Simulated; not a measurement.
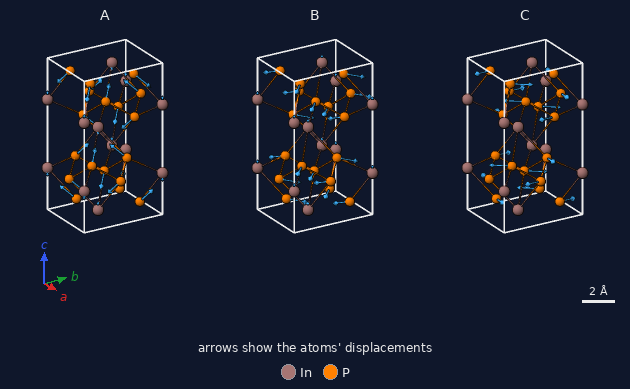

Modes of crystalline InP₃, space group R-3m (No. 166), at the zone centre. The blue arrows are the displacements of the atoms (eigenvector over the root of the mass), of arbitrary overall length and sign. A ball-and-stick model of the conventional cell (3 times the calculation's cell), seen slightly off an axis. Lengths and directions refer to the drawn axes.

The calculation used DFT LDA, scalar-relativistic, plane waves, PAW.

The frequencies depend somewhat on the k-mesh and the smearing.

### Which are infrared-active and which Raman-active?

A is A₁g, Raman-active by symmetry (317 cm⁻¹). B is A₂u, infrared-active by symmetry (339 cm⁻¹). C is A₂g, silent by symmetry (neither infrared- nor Raman-active) (132 cm⁻¹). The crystal has a centre of inversion, so no mode is both. In a metal the free carriers screen the infrared response.

The LDA phonon run behind this took 81 s on 4 threads of virtual AMD Turin (Zen 5), with a peak memory of 2.3 GiB. The host was shared with other jobs. The program was a development build.
